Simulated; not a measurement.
## Electronic structure of CdS in real space

The calculation's input:

```
crystal:
  lattice:
    - [0.0, 2.753244, 2.753244]
    - [2.753244, 0.0, 2.753244]
    - [2.753244, 2.753244, 0.0]
  atoms:
    - { symbol: Cd, position: [0.0, 0.0, 0.0] }
    - { symbol: S, position: [0.5, 0.5, 0.5] }
hamiltonian:
  xc: pbe
  pseudopotentials: { kind: paw }
kpoints:
  mp_grid: { grid: [8, 8, 8] }
scf:
  occupations: { method: gaussian, width: 0.019 }
output:
  forces: true
  stress: true
  eigenvalues: true
  write_density: true
  write_potential: true
  elf: true
  volumetric_format: npy
```

Launched as:

```sh
dft run input.yaml --threads 2 --pin off --max-ram 5632MiB --backend cpu --events-out ev --progress --plain --runs-dir out
```

Below, planes, directions and counts refer to the conventional cell (a = 5.51 Å, b = 5.51 Å, c = 5.51 Å, α = 90.00°, β = 90.00°, γ = 90.00°).

Space group Fm-3m; a cell that goes back to a database of computed crystals (as listed there, or changed since), not necessarily the ambient phase.

These are results of an electronic-structure code, Kohn-Sham DFT of a periodic cell, PBE, built-in PAW, not measurements.

The density is the valence pseudo-density of a PAW calculation; it isn't the true density close to the nuclei.

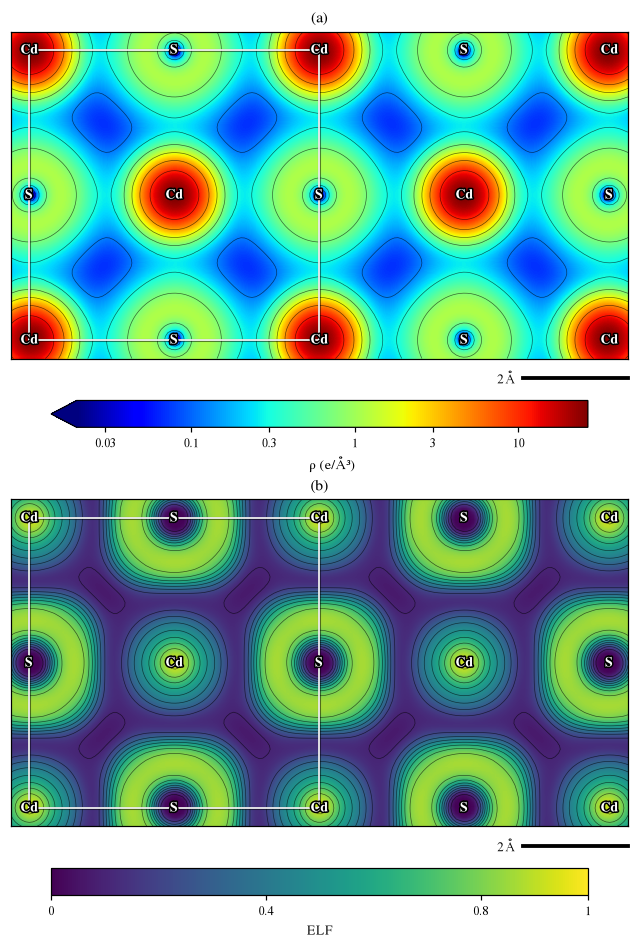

Figure 1. (a) valence pseudo-density; (b) electron localisation function on the (001) plane of the conventional cell.

Read the bonding off the picture.

The plane passes through Cd and S nuclei. Cd–S (2.75 Å): ρ at the midpoint is about 0.27 e/Å³; the ELF peaks at about 0.85 in the valence shell of S, 0.8 Å from its nucleus, and drops to about 0.15 between the two atoms. Between the atoms the lowest density in this plane is 0.07 e/Å³. The features right at Cd lie inside the PAW spheres, where the map follows smoothed inner orbitals and isn't to be read closely.

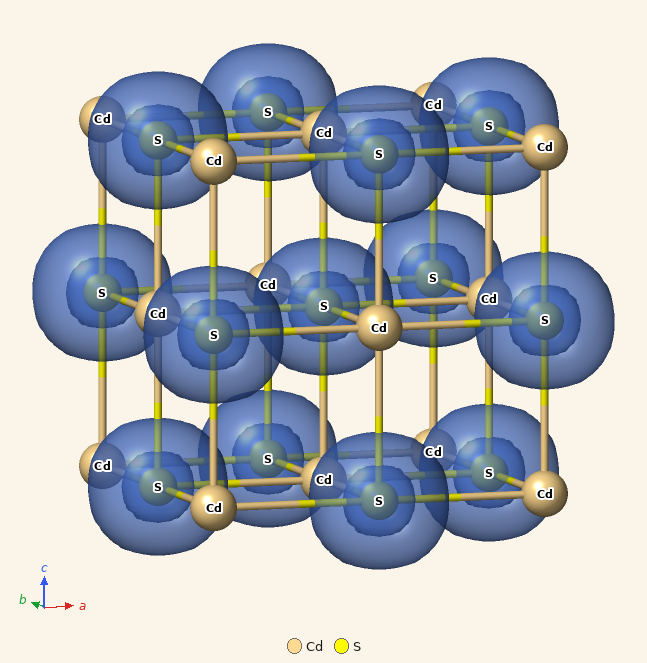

Figure 2. Isosurface of the electron localisation function at 0.75 (blue), seen slightly off an axis. Core shells and regions of very low density are left out. Sticks mark near contacts.

Identify the bonds, lone pairs and shells in this picture.

The ELF exceeds this value in four regions wrapped around S (the valence shell of each), counted in one cell of 8 atoms. Any copies at cell faces, edges or corners count once.

Does the calculation give a band gap?

It is gapped, with a Kohn–Sham gap of 0.26 eV at the computed k-points (the band edges may lie off the mesh, which would make the gap smaller).

Cost: the PBE single point behind this (2 atoms in its input) took 0.8 s of wall time on 2 threads of Arm Neoverse V2, with a peak memory of 0.29 GiB. The host was shared, and the program was a development build.
